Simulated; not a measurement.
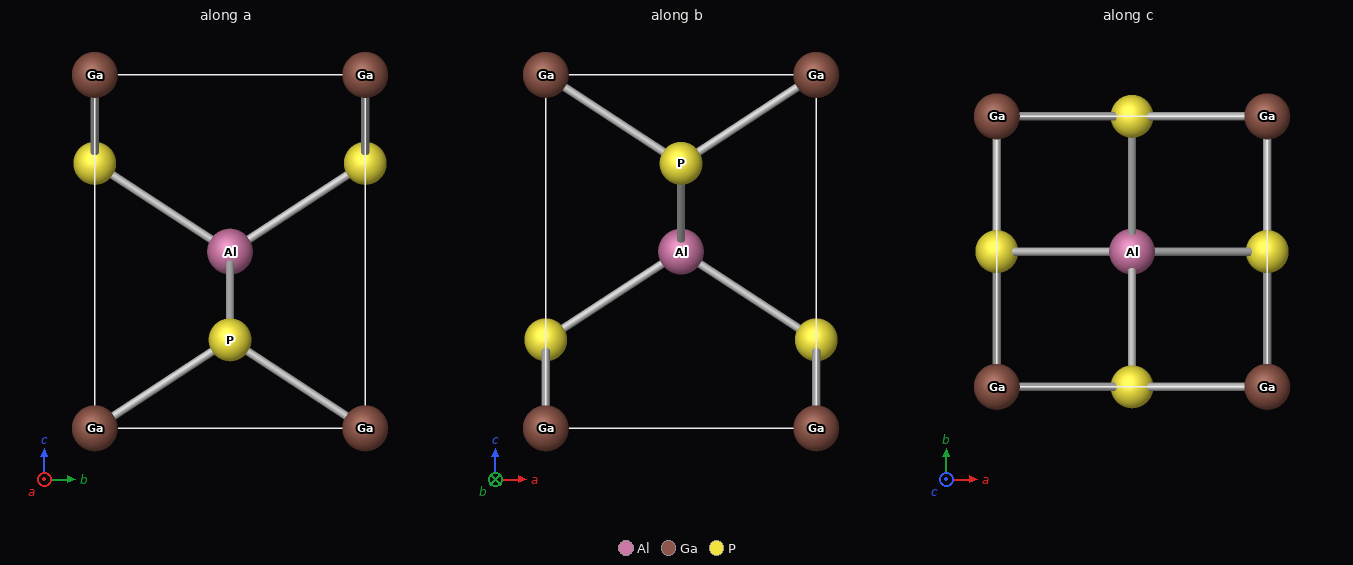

The figure gives a ball-and-stick picture of the atoms, viewed along the a axis, along the b axis and along the c axis. The edges of the conventional unit cell are marked.

The composition is AlGaP2.

**Which atoms are bonded to Al?**

Four P in a tetrahedral arrangement.

**In how many dimensions do the bonds extend?**

The bonds build a three-dimensional framework.

The cell started as a structure listed in the Materials Project. The cell was then strained or its atoms displaced on purpose. A calculation with the program used it as input.

At this level of theory the cell isn't at rest (stretched, at -8 GPa), so its distances can differ from those at equilibrium, the more so the softer the solid.

Timing: the PBE single point behind this (4 atoms in its input) took 17 s of wall time on one thread of Intel Xeon at 2.5 GHz (Skylake/Cascade Lake), with a peak memory of 0.39 GiB. The host was shared with other jobs. The program was a development build.
